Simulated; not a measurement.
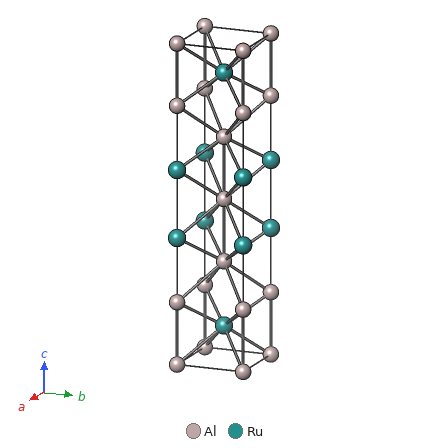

System: Al₃Ru₂, space group I4/mmm (No. 139). The picture shows the conventional cell.

Starting cell:
```
CELL_PARAMETERS angstrom
-1.53890 1.53890 7.14310
1.53890 -1.53890 7.14310
1.53890 1.53890 -7.14310
ATOMIC_POSITIONS crystal
Al 0.00000 0.00000 0.00000
Al 0.80618 0.80618 0.00000
Al 0.19382 0.19382 0.00000
Ru 0.60587 0.60587 0.00000
Ru 0.39413 0.39413 0.00000
```

Method: volume and cell lengths of one structure relaxed by several density functionals; plane waves with PAW datasets, Γ-centred k mesh. All runs: no spin polarisation.

occupations Gaussian; smearing width 0.1 eV.

The space group named is that of the starting cell.

Describe the result: the volume by functional. The cases: PBE; PBE+D3(BJ); PBEsol.

PBE+D3(BJ) gives 13.373 Å³/atom, PBEsol 13.462 Å³/atom and PBE 13.813 Å³/atom.

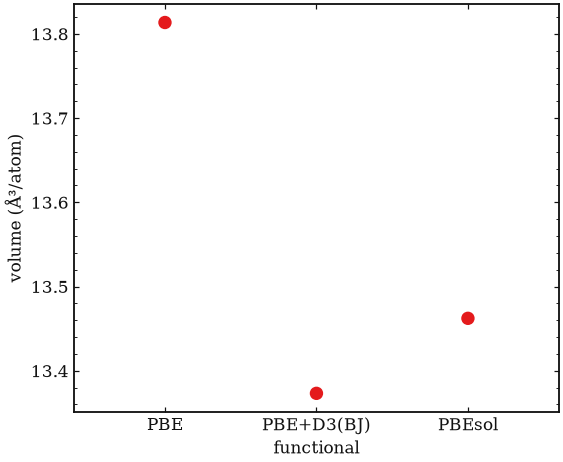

Run times: 3 of the runs behind this (inputs of 5 atoms) took 54 s to 6.9 min of wall time each, on 1 to 2 threads of AMD EPYC 7R43 (Zen 3) or Intel Xeon at 2.5 GHz (Skylake/Cascade Lake). The hosts were shared, and the program was a development build.
